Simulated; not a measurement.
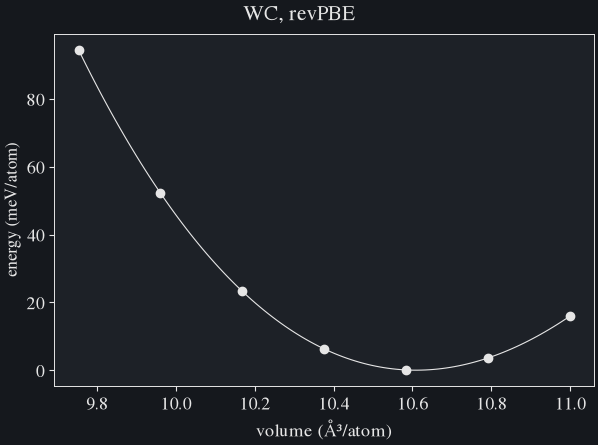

The figure shows the energy against volume for WC, space group P-6m2 (No. 187).

Starting cell:
```
W C
1.0
     2.90650    0.00000    0.00000
    -1.45325    2.51710    0.00000
     0.00000    0.00000    2.83660
W C
1 1
Direct
  0.00000 0.00000 0.00000
  0.66667 0.33333 0.50000
```

Computed with an electronic-structure code: plane-wave DFT, no spin polarisation; energies at scaled volumes of the given cell, shape and fractions fixed, counted from the fit's minimum, third-order Birch-Murnaghan fit. Level: revPBE.

- k mesh: 10×10×9
- occupations: Fermi–Dirac
- smearing width: 0.05 eV
- potentials: built-in PAW
- wave cutoff: 420 eV
- density cutoff: 1680 eV

From this curve and the settings, what does the calculation give for the pressure at the same points?

The pressure falls from 38.09 GPa at volume 9.75 Å³/atom to −12.63 GPa at 11.00 Å³/atom, and changes sign near 10.61 Å³/atom.

```csv
volume (Å³/atom),pressure (GPa)
9.75,38.09
9.96,27.30
10.17,17.58
10.38,8.81
10.58,0.91
10.79,-6.21
11.00,-12.63
```

Note: the functional was run on potentials made for another functional; the atomic fractions, and in a volume scan the shape, are frozen while scaling, which makes layered, chain and framework solids too stiff.

The revPBE equation of state behind this (2 atoms in its input) took 7.3 s on 2 threads of Arm Neoverse V2. The host was shared, and the program was a development build.
